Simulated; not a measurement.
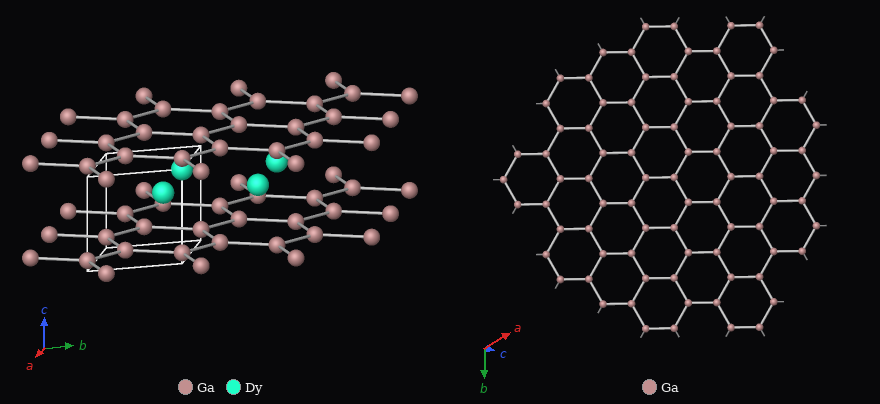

Left: the structure. Right: its underlying net. Nodes are coloured by element. One layer is drawn. Short stubs are edges that leave the cut-out.

The compound is DyGa2 (space group P6/mmm, No. 191), taken as the input geometry of an electronic-structure calculation (not necessarily at equilibrium).

Bonds are taken as Ga–Ga below 2.7 Å; Dy is left out of the net, as the electropositive filling of the structure. Simplification: prune 0- and 1-connected atoms, fold 2-connected ones into links.

The result is a uninodal 3-connected, two-periodic (layers) net: Ga is a 3-connected node. It is the hcb net, known from graphene. The layers lie parallel to (001).

```
node  links  point symbol  coordination sequence
  Ga      3            6³         3 6 9 12 15 18
```

Cost: the calculation behind this (6 atoms in its input) took 1.8 min on 2 threads (processor not recorded). The program was a development build.
